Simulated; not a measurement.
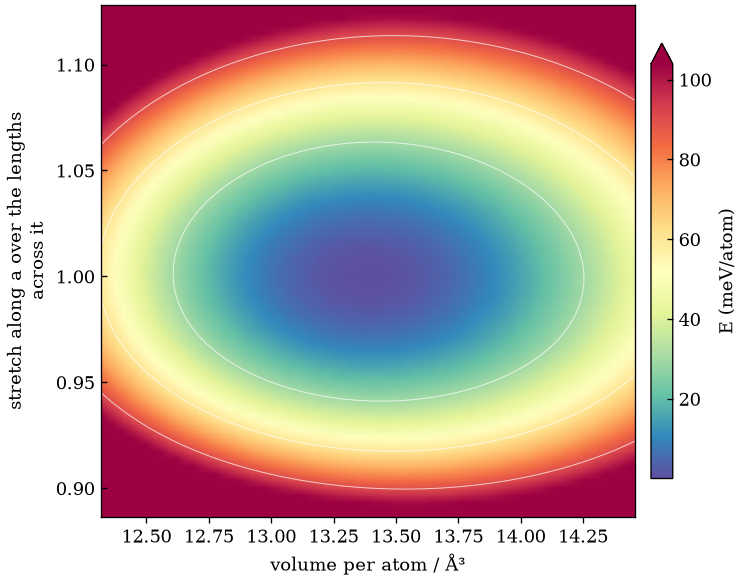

Energy landscape of Al2Ru (Fddd, No. 70; 6 atoms in the cell). The energy is mapped over volume and the cell's shape. Coordinates scanned: (1) volume per atom; (2) stretch along a over the lengths across it, relative to the relaxed cell. Nothing is relaxed (fractional coordinates fixed). Grid: 9 × 9 points. Points are written as (first, second). Energies: meV/atom, counted from the lowest grid point. 45 points of the grid have a gap on the k-mesh. These are results of an electronic-structure code, DFT LDA, scalar-relativistic, plane waves, PAW, not measurements. Settings: cutoff 420 eV, k-mesh 10×10×10, gaussian smearing 0.03 eV, no spin polarisation.

In the figure: a smooth colour map with a few white contour lines, one colour for all values above the top of the scale. Between grid points the surface is interpolated. 

Where are the wells?

Answer. The lowest grid point is at (13.387 Å³, 1.000). No other kind of well shows on this grid. The highest grid point, (12.316 Å³, 0.886), lies 196 meV/atom above the lowest. Round the minimum the two coordinates are nearly uncoupled.

Each point was launched as `dft run input.yaml --threads 4 --pin off --max-ram 8192MiB --backend cpu --events-out ev --progress --plain --runs-dir out`. The whole map (81 points run) took 16 min on 4 threads of Arm Neoverse N1, with other jobs on the host.

PAW datasets: the set soft_1.
